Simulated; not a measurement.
# RuS2 (Laurite) (Pa-3): equation of state

How stiff is RuS2 (Laurite) in PBE, and what volume does it want? The cell is scaled to several volumes.

All numbers are computed with an electronic-structure code; they aren't measurements. Logs are shortened: lines on timing, memory, paths and dates and some standing lists are left out, and cuts for length are marked.

## Step 1: The crystal as given

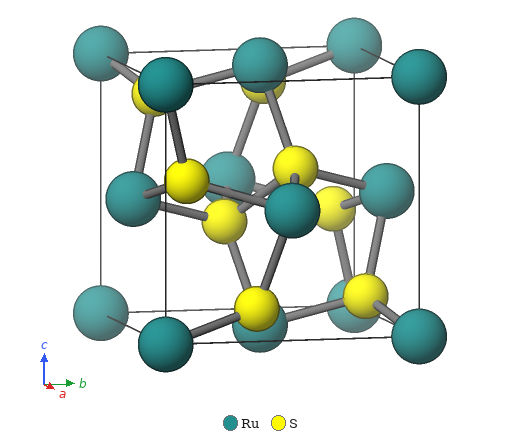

The structure, seen slightly off an axis (ruthenium teal, sulfur yellow).

## Step 2: Equation of state, PBE

Potentials or basis: all-electron LAPW, scalar-relativistic.

No new run: the results of the series are fitted here.

What came out:

| Property | Result |
| --- | --- |
| Equilibrium volume | 15.03 Å³/atom |
| Bulk modulus at fixed shape and positions | 173 GPa |
| Pressure derivative of the bulk modulus | 4.9 |

Energy against volume, from the lowest point:
```
volume (Å³/atom)  energy (meV/atom)
          13.835              59.77
          14.129              32.50
          14.424              14.08
          14.718               3.54
          15.012               0.00
          15.307               2.74
          15.601              11.05
```

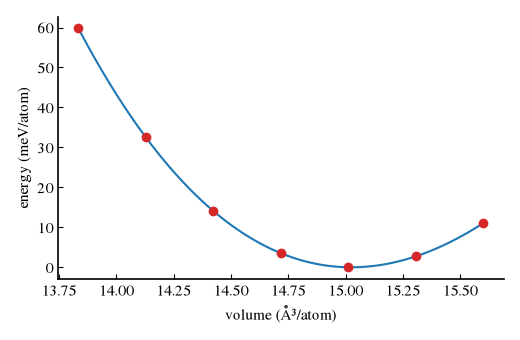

Energy against volume with the fitted curve.

Caveat: the cell was scaled at fixed shape and fractional positions, which overstates the stiffness of a crystal with free parameters, most of all of layers and chains.

Cost: the PBE equation of state behind this (12 atoms in its input) took 1.7 min (wall time) on 8 threads of Intel Xeon Platinum 8259CL (Skylake/Cascade Lake). The host was shared with other jobs. The program was a development build.
